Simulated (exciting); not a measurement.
**A series of single points on PdRh**

System: PdRh (R-3m, 2 atoms in the cell).
Method: Kohn-Sham DFT of a periodic cell, PBEsol, all-electron LAPW+lo, shipped species files, no spin polarisation (exciting sodium).

The 7 runs differ only in the geometry, by an even scaling of the cell at fixed fractional positions. The structure derives from a Materials Project entry.

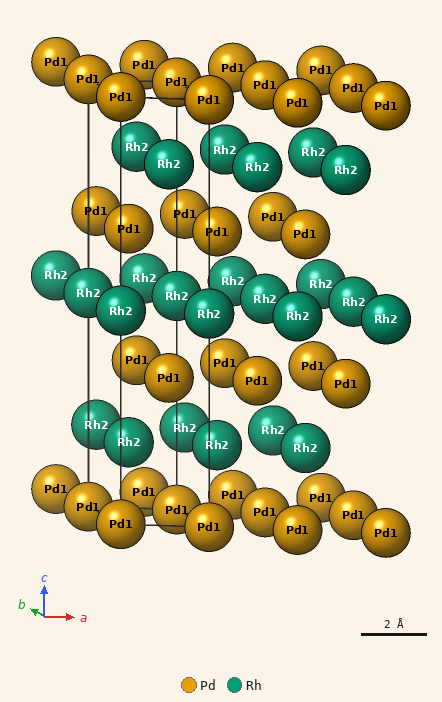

Figure 1. The structure of run 4 (spheres-only view of the cell 3 times as large as that of the calculation, set on its symmetry axes, repeated 3 × 2 × 1, seen slightly off an axis; atoms are numbered from 1 in the order of the input). An atom can appear more than once, as a periodic image.

## Input of run 4
```
<input>
  <title>PdRh</title>
  <structure speciespath="./" tshift="false">
    <crystal scale="1">
      <basevect>2.606338565764 1.504770272592 8.494783899007</basevect>
      <basevect>-2.606338565764 1.504770272592 8.494783899007</basevect>
      <basevect>0.000000000000 -3.009540545184 8.494783899007</basevect>
    </crystal>
    <species speciesfile="Pd.xml" rmt="2.3">
      <atom coord="0.000000000000 0.000000000000 0.000000000000"/>
    </species>
    <species speciesfile="Rh.xml" rmt="2.3">
      <atom coord="0.500000000000 0.500000000000 0.500000000000"/>
    </species>
  </structure>
  <groundstate do="fromscratch" ngridk="11 11 11" rgkmax="9" gmaxvr="14" lmaxapw="10" lmaxmat="10" lmaxvr="8" xctype="GGA_PBE_SOL" stype="Fermi Dirac" swidth="0.00183747" nempty="18" ValenceRelativity="iora*" epsengy="1e-05" epspot="1e-05" maxscl="60" tforce="true" outputlevel="normal"/>
  <properties>
    <chargedensityplot>
      <plot3d>
        <box grid="24 24 24">
          <origin coord="0 0 0"/>
          <point coord="1 0 0"/>
          <point coord="0 1 0"/>
          <point coord="0 0 1"/>
        </box>
      </plot3d>
    </chargedensityplot>
    <elfplot>
      <plot3d>
        <box grid="24 24 24">
          <origin coord="0 0 0"/>
          <point coord="1 0 0"/>
          <point coord="0 1 0"/>
          <point coord="0 0 1"/>
        </box>
      </plot3d>
    </elfplot>
    <exccplot>
      <plot3d>
        <box grid="24 24 24">
          <origin coord="0 0 0"/>
          <point coord="1 0 0"/>
          <point coord="0 1 0"/>
          <point coord="0 0 1"/>
        </box>
      </plot3d>
    </exccplot>
  </properties>
</input>
```

Command:
```bash
OMP_NUM_THREADS=1 exciting_smp
```

Lattice vectors (Å) and fractional positions of run 4:
```
   1.379215    0.796290    4.495246
  -1.379215    0.796290    4.495246
   0.000000   -1.592580    4.495246
Pd  0.000000  0.000000  0.000000
Rh  0.500000  0.500000  0.500000
```

Run 5 has the same physical settings and fractional positions; its lattice vectors (Å) are:
```
   1.388349    0.801564    4.525017
  -1.388349    0.801564    4.525017
   0.000000   -1.603127    4.525017
```

## Results, with one run withheld

| run | volume per atom (Å³) | free energy per atom, from the lowest run given (meV) |
| --- | --- | --- |
| 1 | 13.922 | 0.00 |
| 2 | 14.218 | 0.92 |
| 3 | 14.515 | 10.66 |
| 4 | 14.811 | 28.26 |
| 5 | 15.107 | ? |
| 6 | 15.403 | 83.26 |
| 7 | 15.699 | 118.11 |

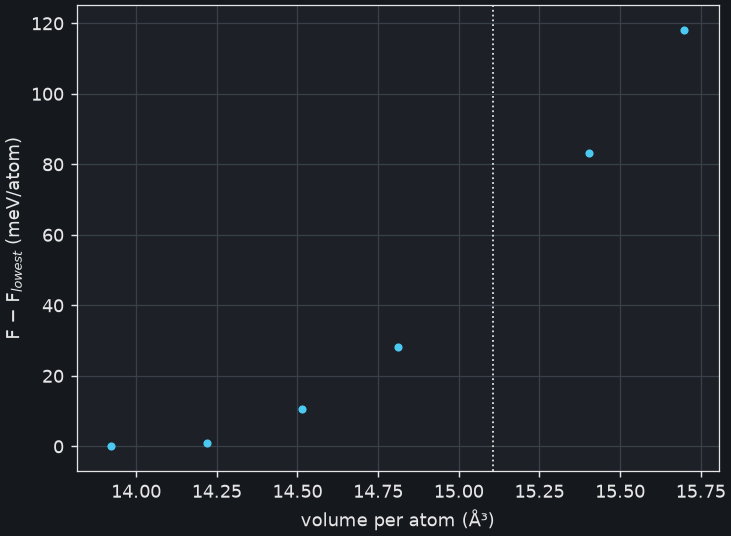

Figure 2. Free energy per atom of the runs given; the dotted line marks run 5.

What should run 5 give?

A cubic polynomial in V^(−2/3) (the Birch–Murnaghan form), fitted to the 6 runs given, misses them by at most 0.17 meV per atom. With x = V^(−2/3) − 0.16635 Å⁻², it reads F = 23.439 − 8805.9 x + 7.6906e+05 x² + 5.3411e+06 x³ (meV per atom). At run 5 it gives 52.88 meV per atom, and the run itself gives 53.15. The fit has its minimum at 14.047 Å³ per atom, where V d²F/dV² gives 256 GPa. Cell shape and fractional positions are held, so this is the stiffness under even scaling; the relaxed bulk modulus wasn't computed.

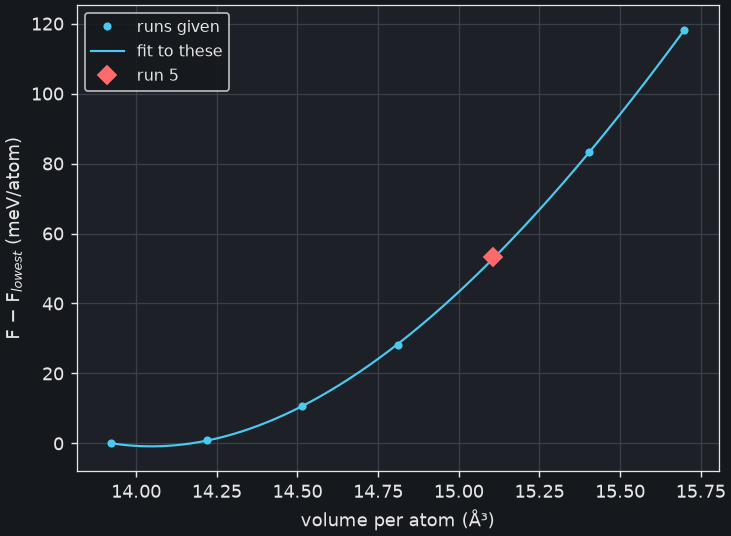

Figure 3. The fit and the withheld run.

## Some lines of the output (run 5)
```
[...]
 Total energy                               :     -9827.51583302
 Fermi energy                               :         0.36178938
 DOS at Fermi energy (states/Ha/cell)       :       114.60438787
 Absolute change in total energy   (target) :  0.424134E-04  ( 0.100000E-04)
 Total energy                               :     -9827.51582320
 Fermi energy                               :         0.36178937
 DOS at Fermi energy (states/Ha/cell)       :       114.60442156
 Absolute change in total energy   (target) :  0.981321E-05  ( 0.100000E-04)
 Total energy                               :     -9827.51583188
 Fermi energy                               :         0.36178936
 DOS at Fermi energy (states/Ha/cell)       :       114.60442591
 Absolute change in total energy   (target) :  0.868154E-05  ( 0.100000E-04)
 Total energy                               :     -9827.51583141
 DOS at Fermi energy (states/Ha/cell)       :       114.60441462
```

Wall-clock times with 2 atoms in the input: PBEsol equation of state (6 runs), 1.9 to 2.7 min each; PBEsol single point, 3.1 min. They ran on one thread of Intel Xeon 6975P-C (Granite Rapids). This isn't a like-for-like benchmark. The hosts were shared with other jobs, which can slow a run.
